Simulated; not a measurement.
Run report: B$_{7}$P$_{8}$ (charge −3), nudged elastic band (part 2 of 2)

B$_{7}$P$_{8}$ (defect cell, 15 atoms in the cell, total charge −3); DFT PBEsol, scalar-relativistic, plane waves, PAW, no spin polarisation; cutoff 420 eV, 4×4×4 k-mesh, Gaussian smearing of 0.05 eV. The structure derives from an entry of the Crystallography Open Database. It belongs to a series of runs on one base structure; here: band between the two ends.

Geometry of the input (Å; fractional positions):
```
0.0000  4.5202  -4.5202
4.5202  4.5202  0.0000
4.5202  0.0000  -4.5202
B  0.0057  0.4943  0.5057
B  0.4943  0.0057  0.5057
B  0.4943  0.4943  0.5057
B  0.0057  0.0057  0.9943
B  0.0057  0.4943  0.9943
B  0.4943  0.0057  0.9943
B  0.5000  0.5000  1.0000
P  0.1168  0.1168  0.1495
P  0.1221  0.6260  0.1260
P  0.6260  0.1221  0.1260
P  0.6260  0.6260  0.1260
P  0.1168  0.1168  0.6168
P  0.1168  0.6495  0.6168
P  0.6495  0.1168  0.6168
P  0.6260  0.6260  0.6221
```

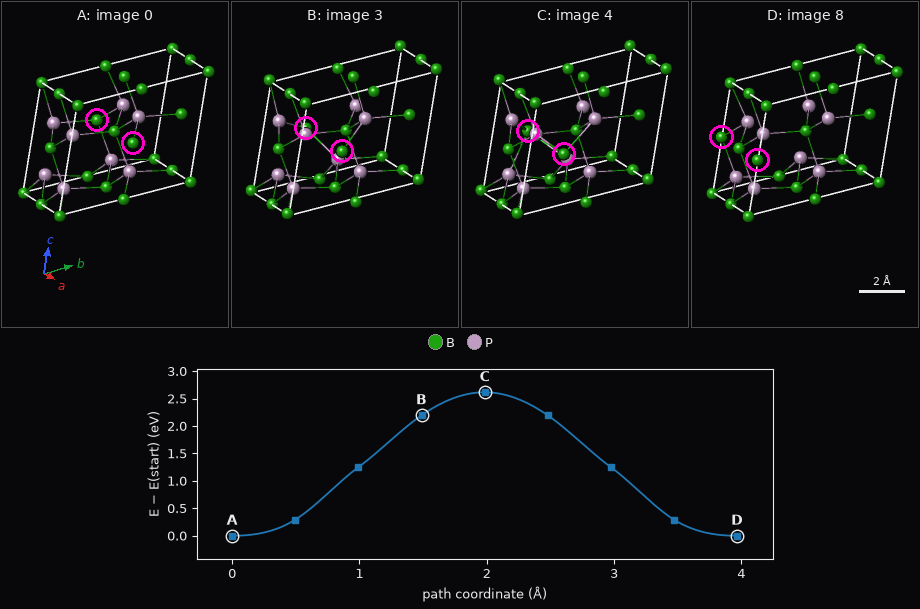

*Images of the last band (counted from 0; ball-and-stick, reduced simulation cell, seen slightly off an axis), with the moving atom and its periodic copies ringed, above the energy along the path; the line is a cubic interpolation that uses the forces.*

The highest image is number 4, 2.616 eV above the start and 2.616 eV above the end (the climbing image); start and end have the same energy. The path is 3.97 Å long, and B1 moves most (3.20 Å). The band converged in 9 iterations.

```
SCF converged after 5 iterations
Free energy (F): -6961.328226 eV
Harris-Foulkes:  -6961.328226 eV  (|F-HF|=2.36e-8)
Internal energy: -6961.327103 eV  (E = F + TS)
E sigma→0 (E₀):  -6961.327665 eV
Entropy (-TS):   -0.001123 eV (-0.075 meV/atom)
Fermi energy:    10.259069 eV
--- Per-component energies (eV) ---
  E_band       = 175.990844
  E_kinetic    = 962.658672
  E_local      = -531.246376  (includes V_loc(G=0)·N_el)
  E_nonlocal   = 362.003654
  E_hartree    = 132.409184
  E_xc         = -749.393277
  E_vxc        = -800.827682  (∫ρ·V_xc dr)
  E_paw        = -4963.117237  (= ΣΔE_a)
  E_vpaw       = -81.416605  (= ΣTr[D̂ρ^β])
  E_aug_tail   = 0.000001  (compensation charges beyond the density's cutoff)
  E_ewald      = -2175.113469
  E_core_change = 0.471745  (= ΣΔE_core)
  E_smearing   = -0.001123  (= −TS)
  E_closure    = 0.000000  (closes the sum)
  E_deformation_potential = -47.098911  (in the stress; not in F)
  Σ components = -6961.328226   (vs F -6961.328226, Δ=0.00e0)
--- Forces (eV/Å), atoms counted from 1 ---
  atom   1  B     -0.00000304    -0.00000278     0.01217672
  atom   2  B     -0.00279169     0.00278915    -0.00290086
  atom   3  B     -0.00007320     0.00005974     0.00787956
  atom   4  B      0.00278911    -0.00279193    -0.00290129
  atom   5  B      0.00005992    -0.00007309     0.00787946
  atom   6  B     -0.00069301    -0.00069327     0.00162467
  atom   7  B      0.00068976     0.00068955     0.00161811
  atom   8  P     -0.00114742    -0.00186536    -0.00525507
  atom   9  P      0.00188285     0.00115491    -0.00523714
  atom  10  P     -0.00000662    -0.00000724     0.00390194
  atom  11  P      0.00000473     0.00000476    -0.00168804
  atom  12  P     -0.00000572    -0.00000473     0.00274152
  atom  13  P      0.00000502     0.00000490    -0.00933281
  atom  14  P     -0.00186565    -0.00114763    -0.00525482
  atom  15  P      0.00115502     0.00188310    -0.00523699
  max |Σ_I F_I| component: 1.50e-5 eV/Å
--- Band table (eV; the first three rows and the last of 36) ---
  k-point 0: bands = ["-6.6703", "-3.4681", "-3.3700", "-3.0842", "-2.7969", "-1.9234", "-1.3028", "-1.1895", "-0.6626", "-0.3543", "-0.3094", "-0.2810", "0.1213", "1.1669", "2.5617", "4.4040", "4.8104", "4.9500", "5.1046", "5.2377", "5.7033", "6.3421", "6.9034", "7.0290", "7.4001", "7.8050", "7.9084", "8.2173", "8.5981", "9.1693", "9.4695", "9.7118", "10.0133", "10.4599", "10.7629", "10.7669", "10.9076", "11.6437", "12.1581", "12.1893", "12.2922", "12.4029", "12.5777", "12.7669", "13.0775", "13.4142", "13.4725"]
  k-point 1: bands = ["-6.4040", "-4.2202", "-3.4609", "-3.1861", "-2.7469", "-2.3021", "-1.7759", "-1.6344", "-0.4175", "0.2761", "0.3087", "0.7057", "1.2110", "1.9427", "3.1937", "3.5984", "4.0818", "4.4360", "4.9235", "5.1552", "5.6135", "5.6893", "6.0093", "6.5831", "7.0068", "7.0514", "7.5348", "7.7464", "7.9026", "8.3877", "9.3189", "9.9566", "10.5241", "10.5749", "11.0063", "11.0609", "11.6308", "12.0500", "12.1685", "12.4328", "12.7618", "12.9156", "12.9267", "13.5117", "13.7383", "13.7709", "14.0797"]
  k-point 2: bands = ["-5.8517", "-5.2012", "-3.4802", "-3.0130", "-2.7916", "-2.6289", "-2.1705", "-1.9169", "0.3684", "0.8552", "0.9800", "1.0190", "2.1808", "3.2113", "3.4856", "3.6062", "3.7045", "3.9589", "4.4342", "4.5877", "5.1561", "5.4514", "5.4702", "5.7360", "6.0172", "6.3396", "6.5227", "7.5639", "7.7355", "7.8819", "8.9433", "10.4089", "10.5335", "10.6894", "10.8456", "11.1667", "11.8893", "12.4840", "12.6820", "12.9571", "13.6123", "13.6287", "13.9541", "14.1452", "14.5626", "14.8058", "15.0362"]
  k-point 35: bands = ["-5.7235", "-5.3770", "-3.2681", "-3.1928", "-3.0800", "-2.4813", "-2.2175", "-1.6330", "0.4813", "1.0177", "1.1617", "1.2834", "1.6211", "2.4435", "3.4904", "3.5143", "3.6422", "4.1720", "4.2054", "4.3654", "5.2208", "5.6192", "5.6964", "6.1185", "6.2850", "6.5270", "6.5318", "6.8753", "7.9074", "8.6893", "9.4338", "9.7131", "10.5496", "10.8591", "10.8894", "11.1646", "11.4272", "11.7758", "12.1726", "13.3112", "13.4549", "13.5541", "13.8932", "14.2251", "14.8762", "15.0380", "15.3252"]
this run last wrote the band of iteration 9 to [file]
--- NEB band (9 images, 9 band iterations, 422 SCF iterations) ---
  forward barrier  = 2.616247 eV
  backward barrier = 2.616247 eV
  lagrangian_above_aufbau_ev (what the smearing adds, to first order; not taken off the barriers): saddle image -0.000420 eV, end points -0.006317 and -0.006317 eV
  climbing image's point = of an order that was not read
  energies are F+E_penalty+E_count in eV, relative to image 0
  image     s (Å)  Δ vs image 0  max|band force component| (eV/Å)
      0    0.0000      0.000000                                 —
      1    0.4961      0.293715                          7.512e-3
      2    0.9920      1.250583                          1.601e-2
      3    1.4879      2.196285                          1.245e-2
  *   4    1.9838      2.616247                          1.218e-2
      5    2.4797      2.196284                          1.245e-2
      6    2.9756      1.250582                          1.600e-2
      7    3.4714      0.293714                          7.519e-3
      8    3.9675      0.000000                                 —
  climbing-image geometry (image 4):
  cell:  # Å, volume = 184.7120 Å³
    - [0.0, 4.5201727734, -4.5201727734]
    - [4.5201727734, 4.5201727734, 0.0]
    - [4.5201727734, 0.0, -4.5201727734]
  atoms:
    - { symbol: B, position: [-0.039629642518087704, 0.289630027725795, 0.46037037075330206] }
    - { symbol: B, position: [0.5292618360876241, -0.01996737430343487, 0.5106727730146191] }
    - { symbol: B, position: [0.46177350908334175, 0.518273497946474, 0.5016795349453387] }
    - { symbol: B, position: [0.010672774332436186, -0.019967374631137957, 1.029261834745386] }
    - { symbol: B, position: [0.001679536233748502, 0.5182734920604049, 0.9617735080318368] }
    - { symbol: B, position: [0.4986120989101973, 0.0098678455472897, 0.9986120947281237] }
    - { symbol: B, position: [0.4986121620906412, 0.4929078337056755, 0.9986121622773667] }
    - { symbol: P, position: [0.11878641565677112, 0.14372810724485355, 0.1437649671106077] }
    - { symbol: P, position: [0.11878659058970764, 0.5937201838322428, 0.14376491167504646] }
    - { symbol: P, position: [0.634963556216425, 0.11503644140886493, 0.1349635522364988] }
    - { symbol: P, position: [0.6189551864296086, 0.6310447942700403, 0.11895518521256093] }
    - { symbol: P, position: [0.1658864854276752, 0.08411399323388336, 0.665886488817899] }
    - { symbol: P, position: [0.0941096119954678, 0.655890234230672, 0.5941096099043128] }
    - { symbol: P, position: [0.6437649696877199, 0.14372811314498612, 0.6187864128415967] }
    - { symbol: P, position: [0.6437649098267234, 0.5937201846333903, 0.6187865937555049] }
```

### The last band as extended XYZ (Å, eV, eV/Å)
```
15
Lattice="0.0000 4.5202 -4.5202 4.5202 4.5202 0.0000 4.5202 0.0000 -4.5202" Properties=species:S:1:pos:R:3:forces:R:3 image=0 energy=-6963.94447
B     4.5202    2.2601   -2.3119    0.0000   0.0000  -0.0007
B     2.3119    2.2601   -4.5202    0.0007   0.0000   0.0000
B     4.5202    4.4684   -4.5202    0.0000  -0.0007   0.0000
B     4.5202    0.0518   -4.5202    0.0000   0.0007   0.0000
B     6.7285    2.2601   -4.5202   -0.0007   0.0000   0.0000
B     4.5202    2.2601   -6.7285    0.0000   0.0000   0.0007
B     6.7803    4.5202   -6.7803    0.0000   0.0000   0.0000
P     1.2039    1.0562   -1.2039    0.0006  -0.0006  -0.0006
P     3.3989    3.3814   -1.1213    0.0032  -0.0032   0.0032
P     1.1213    3.3814   -3.3989   -0.0032  -0.0032  -0.0032
P     3.3989    5.6589   -3.3989    0.0032   0.0032  -0.0032
P     3.3163    1.0562   -3.3163   -0.0006  -0.0006   0.0006
P     5.7241    3.4640   -3.3163    0.0006   0.0006   0.0006
P     3.3163    3.4640   -5.7241   -0.0006   0.0006  -0.0006
P     5.6415    5.6589   -5.6415   -0.0032   0.0032   0.0032
15
Lattice="0.0000 4.5202 -4.5202 4.5202 4.5202 0.0000 4.5202 0.0000 -4.5202" Properties=species:S:1:pos:R:3:forces:R:3 image=1 energy=-6963.65076
B     4.3030    2.0429   -2.2790    0.9439   0.9439  -0.5394
B     2.2782    2.2824   -4.6248    0.0622  -0.0576   0.1288
B     4.5699    4.4502   -4.4230   -0.1466  -0.0500  -0.1006
B     4.5425    0.0181   -4.6248   -0.0576   0.0622   0.1288
B     6.7103    2.3098   -4.4230   -0.0500  -0.1466  -0.1006
B     4.5478    2.2877   -6.7210   -0.0661  -0.0661   0.0120
B     6.7632    4.5031   -6.7968   -0.0275  -0.0275   0.0273
P     1.2479    1.1269   -1.1738   -0.0514  -0.1353  -0.0720
P     3.3487    3.3196   -1.1371    0.0158   0.1236   0.0876
P     1.1268    3.3868   -3.4535   -0.0501  -0.0501   0.0458
P     3.4127    5.6728   -3.3548   -0.0486  -0.0486  -0.0201
P     3.2265    0.9665   -3.4986   -0.0165  -0.0165   0.3699
P     5.6957    3.4356   -3.1609   -0.4959  -0.4959   0.0168
P     3.3870    3.5079   -5.6940   -0.1353  -0.0513  -0.0720
P     5.5797    5.6088   -5.6572    0.1236   0.0158   0.0876
15
Lattice="0.0000 4.5202 -4.5202 4.5202 4.5202 0.0000 4.5202 0.0000 -4.5202" Properties=species:S:1:pos:R:3:forces:R:3 image=2 energy=-6962.69389
B     4.0110    1.7509   -2.1227    1.1099   1.1099  -0.5763
B     2.2407    2.2804   -4.6634   -0.0317  -0.1426   0.1054
B     4.5936    4.4458   -4.3948   -0.1036  -0.0226  -0.0954
B     4.5405   -0.0194   -4.6634   -0.1426  -0.0317   0.1054
B     6.7059    2.3335   -4.3948   -0.0226  -0.1036  -0.0954
B     4.5480    2.2879   -6.7255   -0.0924  -0.0924   0.0655
B     6.7526    4.4925   -6.8025   -0.0477  -0.0477  -0.0439
P     1.2439    1.1475   -1.1525   -0.1905  -0.1380   0.0897
P     3.3255    3.2658   -1.1623   -0.0680   0.0562   0.0378
P     1.1217    3.3818   -3.4668   -0.0910  -0.0910   0.0391
P     3.4084    5.6685   -3.3485   -0.0424  -0.0424  -0.0283
P     3.2121    0.9521   -3.6044   -0.3248  -0.3248   0.3990
P     5.8200    3.5599   -3.1656    0.1291   0.1291  -0.1302
P     3.4076    3.5040   -5.6727   -0.1380  -0.1905   0.0897
P     5.5259    5.5856   -5.6824    0.0562  -0.0680   0.0378
15
Lattice="0.0000 4.5202 -4.5202 4.5202 4.5202 0.0000 4.5202 0.0000 -4.5202" Properties=species:S:1:pos:R:3:forces:R:3 image=3 energy=-6961.74819
B     3.6996    1.4395   -1.9661    0.9702   0.9702  -0.2036
B     2.2284    2.2979   -4.6940   -0.0325  -0.0735   0.0158
B     4.6012    4.4319   -4.3694   -0.1043  -0.0658  -0.0462
B     4.5580   -0.0317   -4.6940   -0.0735  -0.0325   0.0158
B     6.6920    2.3411   -4.3694   -0.0658  -0.1043  -0.0462
B     4.5542    2.2941   -6.7438   -0.0753  -0.0753   0.0777
B     6.7470    4.4869   -6.7893   -0.0404  -0.0404  -0.0713
P     1.2754    1.1656   -1.1758   -0.1415  -0.1327   0.0416
P     3.3265    3.2341   -1.1731   -0.0787  -0.0159   0.0333
P     1.1254    3.3855   -3.4758   -0.0852  -0.0852   0.0172
P     3.4011    5.6612   -3.3412   -0.0256  -0.0256  -0.0167
P     3.2785    1.0184   -3.7097   -0.4329  -0.4329   0.1796
P     5.7676    3.5075   -3.1315    0.3342   0.3342  -0.0717
P     3.4257    3.5355   -5.6960   -0.1327  -0.1415   0.0416
P     5.4942    5.5866   -5.6933   -0.0159  -0.0787   0.0333
15
Lattice="0.0000 4.5202 -4.5202 4.5202 4.5202 0.0000 4.5202 0.0000 -4.5202" Properties=species:S:1:pos:R:3:forces:R:3 image=4 energy=-6961.32823
B     3.3901    1.1300   -1.9018    0.0000   0.0000   0.0122
B     2.2181    2.3021   -4.7007   -0.0028   0.0028  -0.0029
B     4.6104    4.4300   -4.3550   -0.0001   0.0001   0.0079
B     4.5622   -0.0420   -4.7007    0.0028  -0.0028  -0.0029
B     6.6901    2.3503   -4.3550    0.0001  -0.0001   0.0079
B     4.5585    2.2984   -6.7677   -0.0007  -0.0007   0.0016
B     6.7419    4.4818   -6.7677    0.0007   0.0007   0.0016
P     1.2995    1.1866   -1.1868   -0.0011  -0.0019  -0.0053
P     3.3336    3.2207   -1.1868    0.0019   0.0012  -0.0052
P     1.1300    3.3901   -3.4802    0.0000   0.0000   0.0039
P     3.3901    5.6502   -3.3355    0.0000   0.0000  -0.0017
P     3.3901    1.1300   -3.7598    0.0000   0.0000   0.0027
P     5.6502    3.3901   -3.1109    0.0000   0.0000  -0.0093
P     3.4467    3.5596   -5.7069   -0.0019  -0.0011  -0.0053
P     5.4807    5.5936   -5.7070    0.0012   0.0019  -0.0052
15
Lattice="0.0000 4.5202 -4.5202 4.5202 4.5202 0.0000 4.5202 0.0000 -4.5202" Properties=species:S:1:pos:R:3:forces:R:3 image=5 energy=-6961.74819
B     3.0807    0.8206   -1.9661   -0.9701  -0.9701  -0.2037
B     2.2222    2.2918   -4.6940    0.0735   0.0325   0.0159
B     4.6084    4.4392   -4.3694    0.0658   0.1043  -0.0462
B     4.5519   -0.0379   -4.6940    0.0325   0.0735   0.0159
B     6.6992    2.3483   -4.3694    0.1043   0.0658  -0.0462
B     4.5535    2.2934   -6.7893    0.0404   0.0404  -0.0713
B     6.7463    4.4862   -6.7438    0.0754   0.0754   0.0777
P     1.2861    1.1936   -1.1731    0.0158   0.0787   0.0333
P     3.3546    3.2448   -1.1758    0.1327   0.1415   0.0415
P     1.1347    3.3947   -3.4758    0.0852   0.0852   0.0171
P     3.3791    5.6392   -3.3412    0.0256   0.0256  -0.0167
P     3.5018    1.2417   -3.7097    0.4329   0.4329   0.1796
P     5.5328    3.2727   -3.1315   -0.3342  -0.3342  -0.0717
P     3.4537    3.5462   -5.6933    0.0787   0.0158   0.0333
P     5.5049    5.6147   -5.6960    0.1415   0.1327   0.0415
15
Lattice="0.0000 4.5202 -4.5202 4.5202 4.5202 0.0000 4.5202 0.0000 -4.5202" Properties=species:S:1:pos:R:3:forces:R:3 image=6 energy=-6962.69389
B     2.7693    0.5092   -2.1227   -1.1099  -1.1099  -0.5763
B     2.2398    2.2794   -4.6634    0.1426   0.0317   0.1054
B     4.5946    4.4467   -4.3948    0.0226   0.1035  -0.0954
B     4.5395   -0.0203   -4.6634    0.0317   0.1426   0.1054
B     6.7068    2.3345   -4.3948    0.1035   0.0226  -0.0954
B     4.5479    2.2878   -6.8025    0.0477   0.0477  -0.0439
B     6.7524    4.4924   -6.7255    0.0924   0.0924   0.0655
P     1.2543    1.1947   -1.1623   -0.0562   0.0680   0.0378
P     3.3727    3.2763   -1.1525    0.1380   0.1905   0.0897
P     1.1384    3.3985   -3.4668    0.0910   0.0910   0.0391
P     3.3719    5.6320   -3.3485    0.0424   0.0424  -0.0283
P     3.5681    1.3080   -3.6044    0.3248   0.3248   0.3990
P     5.4804    3.2204   -3.1656   -0.1291  -0.1291  -0.1302
P     3.4548    3.5144   -5.6824    0.0680  -0.0562   0.0378
P     5.5364    5.6328   -5.6727    0.1905   0.1380   0.0897
15
Lattice="0.0000 4.5202 -4.5202 4.5202 4.5202 0.0000 4.5202 0.0000 -4.5202" Properties=species:S:1:pos:R:3:forces:R:3 image=7 energy=-6963.65076
B     2.4773    0.2172   -2.2790   -0.9439  -0.9439  -0.5395
B     2.2378    2.2420   -4.6248    0.0576  -0.0622   0.1288
B     4.5902    4.4705   -4.4230    0.0501   0.1466  -0.1006
B     4.5020   -0.0223   -4.6248   -0.0622   0.0576   0.1288
B     6.7306    2.3301   -4.4230    0.1466   0.0501  -0.1006
B     4.5372    2.2771   -6.7968    0.0275   0.0275   0.0273
B     6.7526    4.4925   -6.7210    0.0661   0.0661   0.0120
P     1.2005    1.1714   -1.1371   -0.1236  -0.0158   0.0876
P     3.3933    3.2723   -1.1738    0.1353   0.0513  -0.0720
P     1.1333    3.3934   -3.4535    0.0501   0.0501   0.0458
P     3.3676    5.6277   -3.3548    0.0486   0.0486  -0.0201
P     3.5537    1.2936   -3.4986    0.0165   0.0165   0.3699
P     5.6048    3.3447   -3.1609    0.4959   0.4959   0.0168
P     3.4315    3.4606   -5.6572   -0.0158  -0.1236   0.0876
P     5.5324    5.6533   -5.6940    0.0513   0.1353  -0.0720
15
Lattice="0.0000 4.5202 -4.5202 4.5202 4.5202 0.0000 4.5202 0.0000 -4.5202" Properties=species:S:1:pos:R:3:forces:R:3 image=8 energy=-6963.94447
B     2.2601    0.0000   -2.3119    0.0000   0.0000  -0.0007
B     2.2601    2.2083   -4.5202    0.0000  -0.0007   0.0000
B     4.5720    4.5202   -4.5202    0.0007   0.0000   0.0000
B     4.4684    0.0000   -4.5202   -0.0007   0.0000   0.0000
B     6.7803    2.3119   -4.5202    0.0000   0.0007   0.0000
B     4.5202    2.2601   -6.7803    0.0000   0.0000   0.0000
B     6.7803    4.5202   -6.7285    0.0000   0.0000   0.0007
P     1.1388    1.1213   -1.1213    0.0032  -0.0032   0.0032
P     3.4640    3.3163   -1.2039    0.0006  -0.0006  -0.0006
P     1.1388    3.3989   -3.3989    0.0032   0.0032  -0.0032
P     3.3814    5.6415   -3.3989   -0.0032  -0.0032  -0.0032
P     3.4640    1.2039   -3.3163    0.0006   0.0006   0.0006
P     5.5764    3.3163   -3.3163   -0.0006  -0.0006   0.0006
P     3.3814    3.3989   -5.6415   -0.0032   0.0032   0.0032
P     5.5764    5.7241   -5.7241   -0.0006   0.0006  -0.0006
```

### Results in brief

| quantity | value |
| --- | --- |
| outcome | converged |
| highest image above the start | 2.616 eV |
| highest image above the end | 2.616 eV |
| electrons treated | 64 |
| wall time | 6.3 min (CPU time 21 min) |
| peak memory | 1.9 GiB |

### Remarks

The order of the saddle point was not checked.

Hardware: 4 threads of Arm Neoverse V2. The host was shared with other jobs. The program was a development build.
